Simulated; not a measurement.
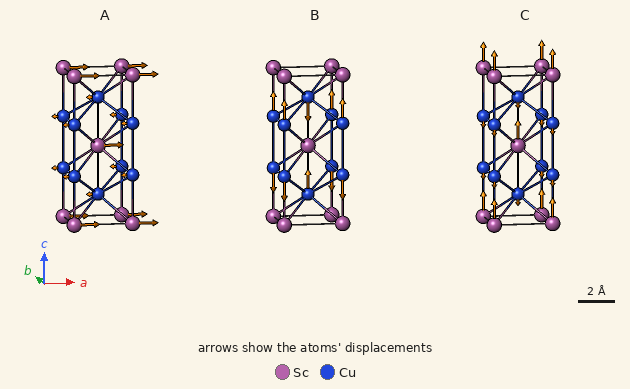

Three optical modes of crystalline ScCu2 at the zone centre, in no order (one member of each degenerate set). Displacements are drawn as orange arrows; their common scale and sign are arbitrary. A ball-and-stick model of the conventional cell (2 times the calculation's cell), seen slightly off an axis. Lengths and directions refer to the drawn axes.

All numbers below come from DFT PBE, scalar-relativistic, plane waves, PAW. Set-up: plane-wave cutoff 420 eV; k-point mesh 20 × 20 × 20; occupations fermi dirac; smearing width 0.15 eV; no spin polarisation.

The frequencies depend somewhat on the k-mesh and the smearing.

Order them from the lowest to the highest frequency (imaginary ones first).

B (159 cm⁻¹), A (213 cm⁻¹), C (251 cm⁻¹). B, A₁g: The Sc atoms stay at rest; all motion is along c; atoms of one kind move against one another, with no net shift of their sublattice. A, E_u: The Sc sublattice moves against the Cu sublattice, along a; the kinetic energy is shared as Sc 74 %, Cu 26 %. C, A₂u: The Sc sublattice moves against the Cu sublattice, along c; the kinetic energy is shared as Sc 74 %, Cu 26 %. The crystal is metallic in this run.

Run time: the PBE phonon run behind this took 24 min of wall time on one thread of Intel Xeon Platinum 8488C (Sapphire Rapids), with a peak memory of 2.1 GiB. Command: `dft run input.yaml --threads 1 --pin off --max-ram 2560MiB --backend cpu --events-out ev --progress --plain --runs-dir out`. The host was shared with other jobs. The program was a development build.
